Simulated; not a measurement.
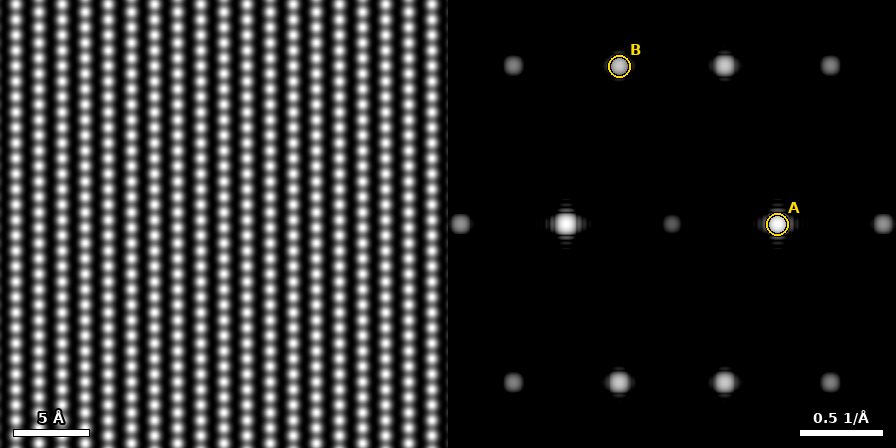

Z-contrast image of Cd (Fm-3m, No. 225) along [221]. Simulated incoherent Z contrast: every atom adds Z^1.8 spread by a probe of 0.72 Å full width; channelling and multiple scattering are left out. Atomic positions: coordinates from a relaxation with the program, DFT PBEsol, scalar-relativistic, plane waves, PAW.

The right panel is the modulus of the image's Fourier transform on a logarithmic scale.

a = 4.377 Å, b = 4.377 Å, c = 4.377 Å, α = 90.00°, β = 90.00°, γ = 90.00°

> Index the marked spots and give their plane spacings (the zone axis points at the viewer; indices equivalent by symmetry, or all signs reversed, are as good).

A: (2 -2 0), d = 1.55 Å; B: (0 2 -4), d = 0.98 Å. A and B enclose 108°, and every spot obeys the zone law hu + kv + lw = 0 for [221].

The PBEsol cell relaxation behind this needed 21 s of wall time on one thread (processor not recorded). The program was a development build.
